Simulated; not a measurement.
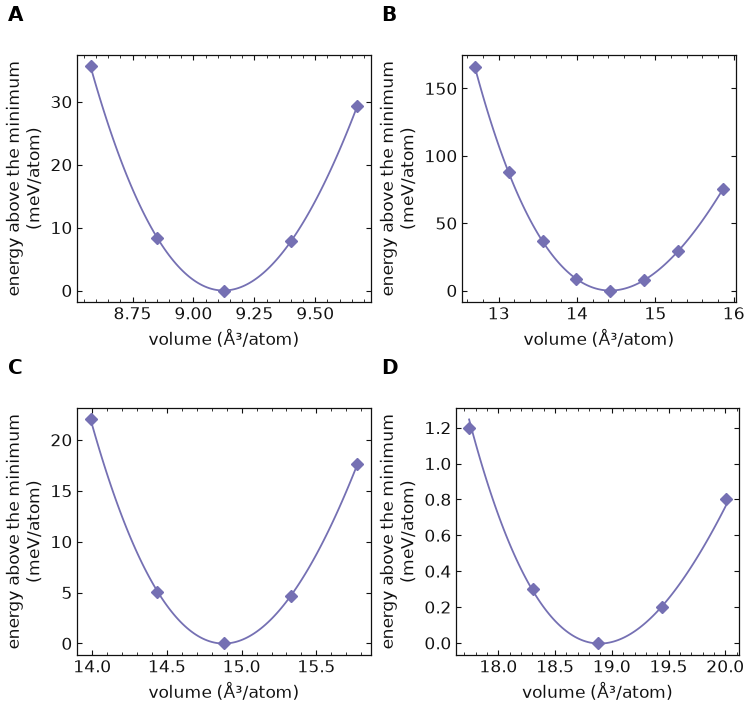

Each panel shows the energy above the minimum against volume for one of these solids: AlPt, P2_13 (No. 198); CaSi₂Ni₂, I4/mmm (No. 139); Cr₂B, I4/mcm (No. 140); SO₂, Aea2 (No. 41).

Calculation: third-order Birch-Murnaghan fit to density functional energies at scaled volumes of the given relaxed cell, shape and atoms relaxed at each volume (as far as symmetry leaves them free); energies count from the fitted minimum; plane waves with PAW datasets, Γ-centred k mesh. Level: PBEsol, no spin polarisation.

**Match the panels to the solids.**

A is Cr₂B (energy above the minimum from 0.0 meV/atom to 35.6 meV/atom, V0 9.123 Å³/atom, B0 314 GPa); B is AlPt (energy above the minimum from 0.0 meV/atom to 166.2 meV/atom, V0 14.42 Å³/atom, B0 201 GPa); C is CaSi₂Ni₂ (energy above the minimum from 0.0 meV/atom to 22.0 meV/atom, V0 14.88 Å³/atom, B0 117 GPa); D is SO₂ (energy above the minimum from 0.0 meV/atom to 1.2 meV/atom, V0 18.89 Å³/atom, B0 4.61 GPa).

For CaSi₂Ni₂, limits of the calculation: no spin polarisation, a magnetic state may lie lower.

For Cr₂B, limits of the calculation: no spin polarisation, a magnetic state may lie lower.

For SO₂, limits of the calculation: pressure derivative unusual.

Timing: 23 of the runs behind this (inputs of 5 to 8 atoms) took 8.7 s to 3.1 min of wall time each (median 34 s), on 1 to 2 threads of various Arm Neoverse and Intel Xeon processors. The hosts were shared with other jobs. The program was a development build.
